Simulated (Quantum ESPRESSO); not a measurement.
# BaTiO3: single-point calculation (part 1 of 2)

BaTiO3 (Amm2, 5 atoms in the cell), computed with Kohn-Sham DFT of a periodic cell, PBEsol, GBRV 1.5 PBEsol, no spin polarisation (Quantum ESPRESSO 7.5).

The structure derives from an entry of the Crystallography Open Database. The volume is scaled by 0.94.

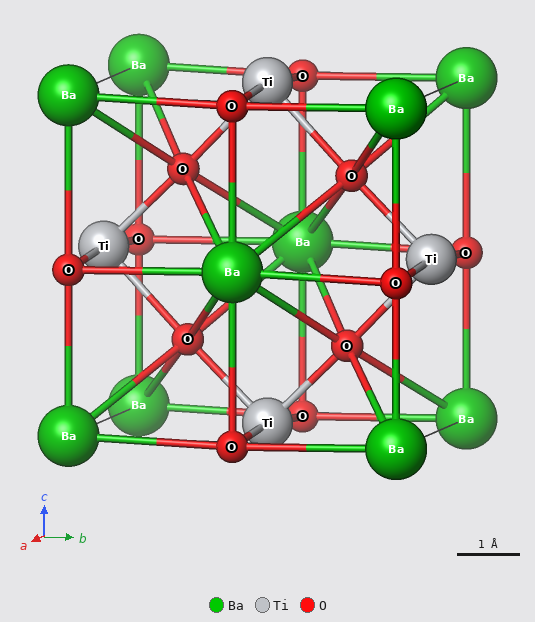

**Figure 1.** The structure (ball-and-stick view of the cell 2 times as large as that of the calculation, set on its symmetry axes, seen slightly off an axis).

**The input**
```
&CONTROL
  calculation = 'scf'
  prefix = 'pwscf'
  outdir = './tmp'
  pseudo_dir = './pseudo'
  tstress = .true.
  disk_io = 'nowf'
/
&SYSTEM
  ibrav = 0
  nat = 5
  ntyp = 3
  ecutwfc = 45
  ecutrho = 360
  nbnd = 28
  occupations = 'smearing'
  smearing = 'fd'
  degauss = 0.00367493
/
&ELECTRONS
  conv_thr = 1d-09
  electron_maxstep = 120
  mixing_beta = 0.5
/
ATOMIC_SPECIES
Ba   137.3270 ba_pbesol_v1.uspp.F.UPF
Ti    47.8670 ti_pbesol_v1.4.uspp.F.UPF
O     15.9990 o_pbesol_v1.2.uspp.F.UPF
CELL_PARAMETERS angstrom
   3.9041404363    0.0000000000    0.0000000000
   0.0000000000    2.7789878318    2.7870694172
   0.0000000000   -2.7789878318    2.7870694172
ATOMIC_POSITIONS crystal
Ba     0.0000000000    0.0000000000    0.0000000000
Ti     0.5000000000    0.5124000000    0.5124000000
O      0.5000000000    0.9918400000    0.5052400000
O      0.5000000000    0.5052400000    0.9918400000
O      0.0000000000    0.4874000000    0.4874000000
K_POINTS automatic
7 7 7 0 0 0
```

Run as:
```bash
OMP_NUM_THREADS=1 mpirun -n 2 pw.x -nk 2 -in pw.in > pw.out
```

**Log**
```
This program is part of the open-source Quantum ESPRESSO suite
     for quantum simulation of materials; please cite
         "P. Giannozzi et al., J. Phys.:Condens. Matter 21 395502 (2009);
         "P. Giannozzi et al., J. Phys.:Condens. Matter 29 465901 (2017);
         "P. Giannozzi et al., J. Chem. Phys. 152 154105 (2020);
          URL
     in publications or presentations arising from this work. More details at

     Message from routine setup:
     using ibrav=0 with symmetry is DISCOURAGED, use correct ibrav instead

     K-points division:     npool     =       2
     Subspace diagonalization in iterative solution of the eigenvalue problem:
     a serial algorithm will be used

     G-vector sticks info
     --------------------
     sticks:   dense  smooth     PW     G-vecs:    dense   smooth      PW
     Sum        1573     785    241                47053    16687    2749

     Using Slab Decomposition

     bravais-lattice index     =            0
     lattice parameter (alat)  =       7.3778  a.u.
     unit-cell volume          =     408.1187 (a.u.)^3
     number of atoms/cell      =            5
     number of atomic types    =            3
     number of electrons       =        40.00
     number of Kohn-Sham states=           28
     kinetic-energy cutoff     =      45.0000  Ry
     charge density cutoff     =     360.0000  Ry
     scf convergence threshold =      1.0E-09
     mixing beta               =       0.5000
     number of iterations used =            8  plain     mixing
     Exchange-correlation= SLA  PW   PSX  PSC
                           (   1   4  10   8   0   0   0)

     celldm(1)=   7.377756  celldm(2)=   0.000000  celldm(3)=   0.000000
     celldm(4)=   0.000000  celldm(5)=   0.000000  celldm(6)=   0.000000

     crystal axes: (cart. coord. in units of alat)
               a(1) = (   1.000000   0.000000   0.000000 )
               a(2) = (   0.000000   0.711805   0.713875 )
               a(3) = (   0.000000  -0.711805   0.713875 )

     reciprocal axes: (cart. coord. in units 2 pi/alat)
               b(1) = (  1.000000  0.000000 -0.000000 )
               b(2) = ( -0.000000  0.702439  0.700402 )
               b(3) = (  0.000000 -0.702439  0.700402 )

     PseudoPot. # 1 for Ba read from file:
     ba_pbesol_v1.uspp.F.UPF
     Pseudo is Ultrasoft + core correction, Zval = 10.0
     Generated by new atomic code, or converted to UPF format
     Using radial grid of  907 points,  7 beta functions with:
                l(1) =   0
                l(2) =   0
                l(3) =   1
                l(4) =   1
                l(5) =   2
                l(6) =   2
                l(7) =   3
     Q(r) pseudized with  6 coefficients,  rinner =    1.700   1.700   1.700
                                                       1.700   1.700   1.700
                                                       1.700

     PseudoPot. # 2 for Ti read from file:
     ti_pbesol_v1.4.uspp.F.UPF
     Pseudo is Ultrasoft + core correction, Zval = 12.0
     Generated by new atomic code, or converted to UPF format
     Using radial grid of  851 points,  6 beta functions with:
                l(1) =   0
                l(2) =   0
                l(3) =   1
                l(4) =   1
                l(5) =   2
                l(6) =   2
     Q(r) pseudized with  6 coefficients,  rinner =    1.000   1.000   1.000
                                                       1.000   1.000

     PseudoPot. # 3 for O  read from file:
     o_pbesol_v1.2.uspp.F.UPF
     Pseudo is Ultrasoft + core correction, Zval =  6.0
     Generated by new atomic code, or converted to UPF format
     Using radial grid of  737 points,  5 beta functions with:
                l(1) =   0
                l(2) =   0
                l(3) =   1
                l(4) =   1
                l(5) =   2
     Q(r) pseudized with  8 coefficients,  rinner =    0.900   0.900   0.900
                                                       0.900   0.900

     atomic species   valence    mass     pseudopotential
     Ba               10.00   137.32700     Ba( 1.00)
     Ti               12.00    47.86700     Ti( 1.00)
     O                 6.00    15.99900     O ( 1.00)

      4 Sym. Ops. (no inversion) found

   Cartesian axes

     site n.     atom                  positions (alat units)
         1        Ba     tau(   1) = (   0.0000000   0.0000000   0.0000000  )
         2        Ti     tau(   2) = (   0.5000000  -0.0000000   0.7315794  )
         3        O      tau(   3) = (   0.5000000   0.3463645   1.0687284  )
         4        O      tau(   4) = (   0.5000000  -0.3463645   1.0687284  )
         5        O      tau(   5) = (   0.0000000  -0.0000000   0.6958856  )

     number of k points=    64  Fermi-Dirac smearing, width (Ry)=  0.0037
                       cart. coord. in units 2pi/alat
        k(    1) = (   0.0000000   0.0000000   0.0000000), wk =   0.0058309
        k(    2) = (   0.0000000  -0.1003485   0.1000575), wk =   0.0233236
        k(    3) = (   0.0000000  -0.2006969   0.2001150), wk =   0.0233236
        k(    4) = (   0.0000000  -0.3010454   0.3001725), wk =   0.0233236
        k(    5) = (   0.0000000  -0.0000000   0.2001150), wk =   0.0116618
        k(    6) = (   0.0000000  -0.1003485   0.3001725), wk =   0.0233236
        k(    7) = (   0.0000000  -0.2006969   0.4002300), wk =   0.0233236
        k(    8) = (   0.0000000   0.4013939  -0.2001150), wk =   0.0233236
        k(    9) = (   0.0000000   0.3010454  -0.1000575), wk =   0.0233236
        k(   10) = (   0.0000000   0.2006969  -0.0000000), wk =   0.0116618
        k(   11) = (   0.0000000  -0.0000000   0.4002300), wk =   0.0116618
        k(   12) = (   0.0000000  -0.1003485   0.5002875), wk =   0.0233236
        k(   13) = (   0.0000000   0.5017423  -0.1000575), wk =   0.0233236
        k(   14) = (   0.0000000   0.4013939   0.0000000), wk =   0.0116618
        k(   15) = (   0.0000000  -0.0000000   0.6003449), wk =   0.0116618
        k(   16) = (   0.0000000   0.6020908  -0.0000000), wk =   0.0116618
        k(   17) = (   0.1428571   0.0000000   0.0000000), wk =   0.0116618
        k(   18) = (   0.1428571  -0.1003485   0.1000575), wk =   0.0466472
        k(   19) = (   0.1428571  -0.2006969   0.2001150), wk =   0.0466472
        k(   20) = (   0.1428571  -0.3010454   0.3001725), wk =   0.0466472
        k(   21) = (   0.1428571  -0.0000000   0.2001150), wk =   0.0233236
        k(   22) = (   0.1428571  -0.1003485   0.3001725), wk =   0.0466472
        k(   23) = (   0.1428571  -0.2006969   0.4002300), wk =   0.0466472
        k(   24) = (   0.1428571   0.4013939  -0.2001150), wk =   0.0466472
        k(   25) = (   0.1428571   0.3010454  -0.1000575), wk =   0.0466472
        k(   26) = (   0.1428571   0.2006969  -0.0000000), wk =   0.0233236
        k(   27) = (   0.1428571  -0.0000000   0.4002300), wk =   0.0233236
        k(   28) = (   0.1428571  -0.1003485   0.5002875), wk =   0.0466472
        k(   29) = (   0.1428571   0.5017423  -0.1000575), wk =   0.0466472
        k(   30) = (   0.1428571   0.4013939   0.0000000), wk =   0.0233236
        k(   31) = (   0.1428571  -0.0000000   0.6003449), wk =   0.0233236
        k(   32) = (   0.1428571   0.6020908  -0.0000000), wk =   0.0233236
        k(   33) = (   0.2857143   0.0000000   0.0000000), wk =   0.0116618
        k(   34) = (   0.2857143  -0.1003485   0.1000575), wk =   0.0466472
        k(   35) = (   0.2857143  -0.2006969   0.2001150), wk =   0.0466472
        k(   36) = (   0.2857143  -0.3010454   0.3001725), wk =   0.0466472
        k(   37) = (   0.2857143  -0.0000000   0.2001150), wk =   0.0233236
        k(   38) = (   0.2857143  -0.1003485   0.3001725), wk =   0.0466472
        k(   39) = (   0.2857143  -0.2006969   0.4002300), wk =   0.0466472
        k(   40) = (   0.2857143   0.4013939  -0.2001150), wk =   0.0466472
        k(   41) = (   0.2857143   0.3010454  -0.1000575), wk =   0.0466472
        k(   42) = (   0.2857143   0.2006969  -0.0000000), wk =   0.0233236
        k(   43) = (   0.2857143  -0.0000000   0.4002300), wk =   0.0233236
        k(   44) = (   0.2857143  -0.1003485   0.5002875), wk =   0.0466472
        k(   45) = (   0.2857143   0.5017423  -0.1000575), wk =   0.0466472
        k(   46) = (   0.2857143   0.4013939   0.0000000), wk =   0.0233236
        k(   47) = (   0.2857143  -0.0000000   0.6003449), wk =   0.0233236
        k(   48) = (   0.2857143   0.6020908  -0.0000000), wk =   0.0233236
        k(   49) = (   0.4285714   0.0000000   0.0000000), wk =   0.0116618
        k(   50) = (   0.4285714  -0.1003485   0.1000575), wk =   0.0466472
        k(   51) = (   0.4285714  -0.2006969   0.2001150), wk =   0.0466472
        k(   52) = (   0.4285714  -0.3010454   0.3001725), wk =   0.0466472
        k(   53) = (   0.4285714  -0.0000000   0.2001150), wk =   0.0233236
        k(   54) = (   0.4285714  -0.1003485   0.3001725), wk =   0.0466472
        k(   55) = (   0.4285714  -0.2006969   0.4002300), wk =   0.0466472
        k(   56) = (   0.4285714   0.4013939  -0.2001150), wk =   0.0466472
        k(   57) = (   0.4285714   0.3010454  -0.1000575), wk =   0.0466472
        k(   58) = (   0.4285714   0.2006969  -0.0000000), wk =   0.0233236
        k(   59) = (   0.4285714  -0.0000000   0.4002300), wk =   0.0233236
        k(   60) = (   0.4285714  -0.1003485   0.5002875), wk =   0.0466472
        k(   61) = (   0.4285714   0.5017423  -0.1000575), wk =   0.0466472
        k(   62) = (   0.4285714   0.4013939   0.0000000), wk =   0.0233236
        k(   63) = (   0.4285714  -0.0000000   0.6003449), wk =   0.0233236
        k(   64) = (   0.4285714   0.6020908  -0.0000000), wk =   0.0233236

     Dense  grid:    47053 G-vectors     FFT dimensions: (  45,  45,  45)

     Smooth grid:    16687 G-vectors     FFT dimensions: (  32,  32,  32)

     Check: negative core charge=   -0.000007

     Initial potential from superposition of free atoms

     starting charge      38.9861, renormalised to      40.0000

     negative rho (up, down):  9.945E-02 0.000E+00
     Starting wfcs are   35 randomized atomic wfcs

     Self-consistent Calculation

     iteration #  1     ecut=    45.00 Ry     beta= 0.50
     Davidson diagonalization with overlap
     ethr =  1.00E-02,  avg # of iterations =  2.0

     negative rho (up, down):  9.361E-02 0.000E+00

     total energy              =    -286.44701137 Ry
     estimated scf accuracy    <       0.69093218 Ry

     iteration #  2     ecut=    45.00 Ry     beta= 0.50
     Davidson diagonalization with overlap
     ethr =  1.73E-03,  avg # of iterations =  2.0

     negative rho (up, down):  9.209E-02 0.000E+00

     total energy              =    -286.35885166 Ry
     estimated scf accuracy    <       2.00828026 Ry

     iteration #  3     ecut=    45.00 Ry     beta= 0.50
     Davidson diagonalization with overlap
     ethr =  1.73E-03,  avg # of iterations =  2.0

     negative rho (up, down):  9.022E-02 0.000E+00

     total energy              =    -286.72882198 Ry
     estimated scf accuracy    <       0.07980056 Ry

     iteration #  4     ecut=    45.00 Ry     beta= 0.50
     Davidson diagonalization with overlap
     ethr =  2.00E-04,  avg # of iterations =  2.0

     negative rho (up, down):  8.787E-02 0.000E+00

     total energy              =    -286.72834293 Ry
     estimated scf accuracy    <       0.01584080 Ry

     iteration #  5     ecut=    45.00 Ry     beta= 0.50
     Davidson diagonalization with overlap
     ethr =  3.96E-05,  avg # of iterations =  3.7

     negative rho (up, down):  8.776E-02 0.000E+00

     total energy              =    -286.73150094 Ry
     estimated scf accuracy    <       0.00109439 Ry

     iteration #  6     ecut=    45.00 Ry     beta= 0.50
     Davidson diagonalization with overlap
     c_bands:  1 eigenvalues not converged
     ethr =  2.74E-06,  avg # of iterations =  5.7

     negative rho (up, down):  8.768E-02 0.000E+00

     total energy              =    -286.73168395 Ry
     estimated scf accuracy    <       0.00007719 Ry

     iteration #  7     ecut=    45.00 Ry     beta= 0.50
     Davidson diagonalization with overlap
     ethr =  1.93E-07,  avg # of iterations =  2.0

     negative rho (up, down):  8.760E-02 0.000E+00

     total energy              =    -286.73169228 Ry
     estimated scf accuracy    <       0.00004020 Ry

     iteration #  8     ecut=    45.00 Ry     beta= 0.50
     Davidson diagonalization with overlap
     ethr =  1.01E-07,  avg # of iterations =  1.0

     negative rho (up, down):  8.760E-02 0.000E+00

     total energy              =    -286.73169758 Ry
     estimated scf accuracy    <       0.00000025 Ry

     iteration #  9     ecut=    45.00 Ry     beta= 0.50
     Davidson diagonalization with overlap
     ethr =  6.32E-10,  avg # of iterations =  2.3

     negative rho (up, down):  8.760E-02 0.000E+00

     total energy              =    -286.73169770 Ry
     estimated scf accuracy    <       0.00000005 Ry

     iteration # 10     ecut=    45.00 Ry     beta= 0.50
     Davidson diagonalization with overlap
     ethr =  1.14E-10,  avg # of iterations =  1.4

     negative rho (up, down):  8.760E-02 0.000E+00

     total energy              =    -286.73169769 Ry
     estimated scf accuracy    <       0.00000002 Ry

     iteration # 11     ecut=    45.00 Ry     beta= 0.50
     Davidson diagonalization with overlap
     ethr =  5.49E-11,  avg # of iterations =  1.0

     negative rho (up, down):  8.760E-02 0.000E+00

     End of self-consistent calculation

          k = 0.0000 0.0000 0.0000 (  2103 PWs)   bands (ev):

   -44.8602 -21.2612 -21.2575 -21.2413 -13.3870  -5.7645  -5.1112  -5.0971
     1.3870   1.3933   1.4152   8.8635   8.8659   8.8676   9.7649   9.8246
     9.8804  10.8163  10.9388  10.9876  13.0809  13.1491  13.3346  15.6441
    15.7031  16.1431  16.2534  19.0257

          k = 0.0000-0.1003 0.1001 (  2071 PWs)   bands (ev):

   -44.8600 -21.2726 -21.2585 -21.2408 -13.3561  -5.7974  -5.1031  -5.0671
     1.4263   1.4533   1.5017   8.4918   8.7828   8.7859   9.4958   9.6064
     9.7507  10.4635  10.7012  10.8438  13.2034  13.5414  13.6343  15.6917
    16.2075  16.5387  16.6656  19.5267

          k = 0.0000-0.2007 0.2001 (  2060 PWs)   bands (ev):

   -44.8596 -21.3016 -21.2574 -21.2395 -13.2849  -5.9528  -5.0740  -4.9091
     1.5134   1.5422   1.7473   7.6762   8.5104   8.5136   9.1258   9.3168
     9.4547   9.6813  10.4776  10.5846  13.2885  14.3262  14.3829  15.6952
    17.1233  17.4615  17.6898  19.7889

          k = 0.0000-0.3010 0.3002 (  2068 PWs)   bands (ev):

   -44.8592 -21.3247 -21.2564 -21.2385 -13.2262  -6.1124  -5.0562  -4.7217
     1.5868   1.6174   1.9435   7.0474   8.2398   8.2449   8.8898   9.1405
     9.1984   9.3539  10.3223  10.4100  13.3444  14.9090  14.9447  15.6937
    17.7017  18.2657  18.8001  19.6371

          k = 0.0000-0.0000 0.2001 (  2059 PWs)   bands (ev):

   -44.8598 -21.2731 -21.2703 -21.2402 -13.3275  -5.7945  -5.0934  -5.0594
     1.3935   1.4932   1.6257   8.2566   8.5921   8.7373   9.1082   9.3896
     9.9026  10.1255  10.5421  10.7201  13.5842  13.6687  13.7801  15.9792
    16.4984  16.8859  17.0570  19.7338

          k = 0.0000-0.1003 0.3002 (  2067 PWs)   bands (ev):

   -44.8594 -21.3007 -21.2702 -21.2389 -13.2616  -5.8821  -5.0604  -4.9447
     1.4474   1.5868   1.7752   7.5806   8.2992   8.5114   8.5910   9.0945
     9.5604   9.9065  10.2788  10.5165  13.6714  14.3885  14.3935  16.0643
    17.3783  17.6971  18.0650  20.2904

          k = 0.0000-0.2007 0.4002 (  2083 PWs)   bands (ev):

   -44.8590 -21.3237 -21.2690 -21.2379 -13.2071  -6.0073  -5.0366  -4.7782
     1.5345   1.6661   1.8465   7.0029   8.1191   8.2154   8.2390   8.9948
     9.2996   9.9694  10.1078  10.2178  13.7078  14.9332  14.9485  16.0723
    17.9589  18.4529  19.1758  19.9768

          k = 0.0000 0.4014-0.2001 (  2085 PWs)   bands (ev):

   -44.8590 -21.3237 -21.2690 -21.2379 -13.2069  -6.0079  -5.0387  -4.7766
     1.5357   1.6662   1.8492   6.9999   8.0988   8.2306   8.2377   8.9985
     9.3069   9.9695  10.1173  10.2064  13.7003  14.9309  14.9518  16.0733
    17.9575  18.4504  19.1696  19.9734

          k = 0.0000 0.3010-0.1001 (  2073 PWs)   bands (ev):

   -44.8594 -21.3008 -21.2701 -21.2389 -13.2612  -5.8832  -5.0706  -4.9360
     1.4517   1.5870   1.7794   7.5765   8.2802   8.4874   8.6089   9.1065
     9.5836   9.9007  10.3043  10.4950  13.6404  14.3863  14.4074  16.0662
    17.3759  17.6951  18.0565  20.2842

          k = 0.0000 0.2007-0.0000 (  2053 PWs)   bands (ev):

   -44.8598 -21.2740 -21.2694 -21.2402 -13.3272  -5.7951  -5.1127  -5.0417
     1.3993   1.4933   1.6264   8.2556   8.5843   8.7186   9.1203   9.3953
     9.8551  10.1888  10.5716  10.6982  13.4693  13.7676  13.7688  15.9823
    16.4965  16.8818  17.0576  19.7110

          k = 0.0000-0.0000 0.4002 (  2085 PWs)   bands (ev):

   -44.8590 -21.2998 -21.2976 -21.2377 -13.2077  -5.7718  -5.0504  -4.9467
     1.4027   1.6917   1.7405   7.3107   7.8142   7.9036   8.4469   8.6842
     9.5102   9.9528  10.0686  10.6891  14.3984  14.4231  14.7057  16.3978
    18.1288  18.2661  19.0449  20.1211

          k = 0.0000-0.1003 0.5003 (  2082 PWs)   bands (ev):

   -44.8586 -21.3215 -21.2971 -21.2367 -13.1632  -5.7580  -5.0102  -4.8940
     1.4458   1.6385   1.7814   6.9154   7.3662   7.6537   8.2151   8.5603
     9.7114   9.7489  10.0607  10.7025  14.4281  14.9597  15.1011  16.4798
    18.7110  18.9019  19.9231  20.1746

          k = 0.0000 0.5017-0.1001 (  2086 PWs)   bands (ev):

   -44.8586 -21.3216 -21.2970 -21.2367 -13.1630  -5.7585  -5.0201  -4.8850
     1.4495   1.6395   1.7815   6.9106   7.3542   7.6701   8.1938   8.5774
     9.7413   9.7572  10.0306  10.6958  14.4149  14.9692  15.1019  16.4781
    18.7073  18.8953  19.8666  20.2531

          k = 0.0000 0.4014 0.0000 (  2085 PWs)   bands (ev):
```

Cost: the PBEsol single point behind this (5 atoms in its input) took 42 s of wall time on 2 MPI ranks of Intel Xeon Platinum 8375C (Ice Lake). The host was shared with other jobs, which can slow a run.
